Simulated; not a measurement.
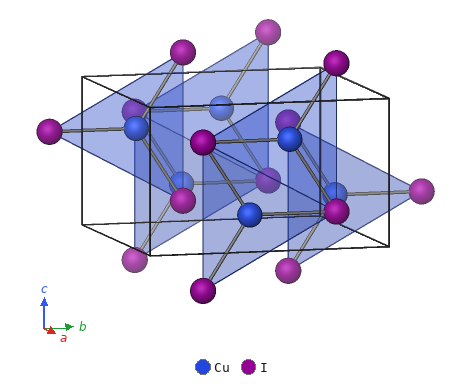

An orthographic polyhedral view of the structure, slightly off an axis. The wireframe shows the conventional unit cell. Some neighbours outside the box are added.

CuI, space group Cmcm (No. 63), a = 6.978 Å, b = 7.156 Å, c = 4.304 Å, α = 90.00°, β = 90.00°, γ = 90.00°. Starting structure: a structure listed in the Materials Project. The cell was then strained or its atoms displaced on purpose. An electronic-structure calculation with the program was run on it.

This one geometry was computed with an electronic-structure code (DFT, plane waves, PAW) at three levels of theory: HSE06, PBE and r2SCAN.

### How does the band gap change with the level of theory?

PBE: a gap of 0.93 eV, direct; r2SCAN: a gap of 1.34 eV, direct; HSE06: a gap of 2.19 eV, direct.

### Collect the results in a table.

| level | cutoff (eV) | k-mesh of the run's cell | gap (eV) | pressure (GPa) |
| --- | --- | --- | --- | --- |
| HSE06 | 420 | 4×4×4 | 2.19 | 2.6 |
| PBE | 420 | 6×6×6 | 0.93 | 2.6 |
| r2SCAN | 500 | 6×6×6 | 1.34 | 1.4 |

Gaps are taken on the k-mesh, the band path or extra points of each run.

Wall time of the runs with 4 atoms in the input: PBE single point, 9.7 s; r2SCAN single point, 19 s; HSE06 single point, 2.8 min. They ran on 4 threads of Arm Neoverse N1. Each time covers all that its run computed. The hosts were shared, so the times are rough. The program was a development build.
